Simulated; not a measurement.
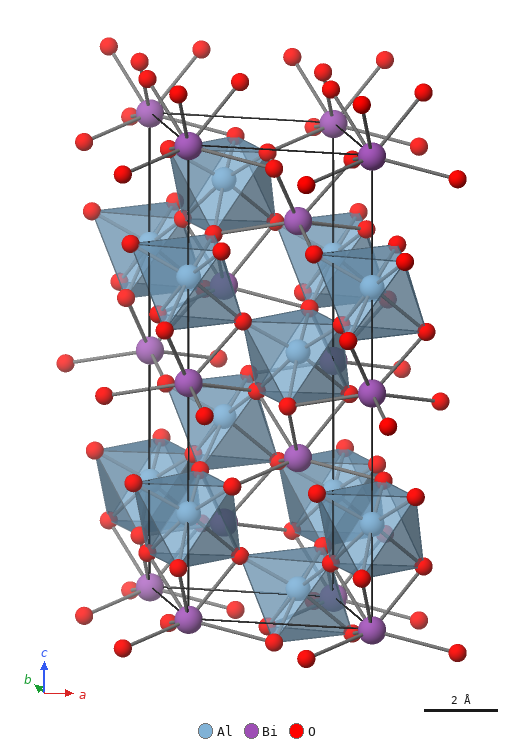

Polyhedral representation of a periodic structure, projected slightly off an axis. The box is the conventional unit cell; atoms on or close to its faces, edges and corners are drawn wherever they repeat. Some neighbours outside the box are added.

AlBiO₃, space group R3c (No. 161), a = 5.372 Å, b = 5.372 Å, c = 13.357 Å, α = 90.00°, β = 90.00°, γ = 120.00°. The initial geometry was a structure listed in the Materials Project. Earlier steps of the study may have refined or changed the cell and positions. It was run through an electronic-structure code as a DFT input.

This one geometry was computed with an electronic-structure code (DFT, plane waves, PAW) at five levels of theory: HSE06, r2SCAN, PBE0, PBE with spin-orbit coupling and PBE. It was relaxed beforehand with r2SCAN.

**Which level gives the highest pressure at this volume, and what does that say about its equilibrium volume?**

Highest: PBE with spin-orbit coupling (6.1 GPa) and PBE (5.8 GPa), which points to the largest equilibrium volume. Lowest, with the smallest volume: HSE06 (-1.6 GPa) and PBE0 (-1.6 GPa). Levels within 0.5 GPa of each other can't be told apart.

**How does the band gap change with the level of theory?**

PBE with spin-orbit coupling: a gap of 2.61 eV, indirect; PBE: a gap of 2.99 eV, indirect; r2SCAN: a gap of 3.45 eV, indirect; HSE06: a gap of 4.14 eV, direct; PBE0: a gap of 4.83 eV, direct.

**Collect the results in a table.**

| level | cutoff (eV) | k-mesh of the run's cell | gap (eV) | pressure (GPa) |
| --- | --- | --- | --- | --- |
| HSE06 | 420 | 4×4×4 | 4.14 | -1.6 |
| r2SCAN | 500 | 6×6×6 | 3.45 | 0.0 |
| PBE0 | 420 | 4×4×4 | 4.83 | -1.6 |
| PBE with spin-orbit coupling | 420 | 6×6×6 | 2.61 | 6.1 |
| PBE | 420 | 6×6×6 | 2.99 | 5.8 |

Gaps are taken on the k-mesh, the band path or extra points of each run.

Cost: 5 timed runs behind this (inputs of 10 atoms) needed 17 s to 6.3 min of wall time each (median 60 s), on 4 threads of Intel Xeon at 2.5 GHz (Skylake/Cascade Lake). Of these: PBE band structure, 17 s; r2SCAN single point, 25 s; PBE0 single point, 5.4 min; HSE06 single point, 6.3 min. Launch command: `dft run input.yaml --threads 4 --pin off --max-ram 6451MiB --backend cpu --events-out ev --progress --plain --runs-dir out`. This isn't a like-for-like benchmark. The hosts were shared, so the times are rough. The program was a development build.
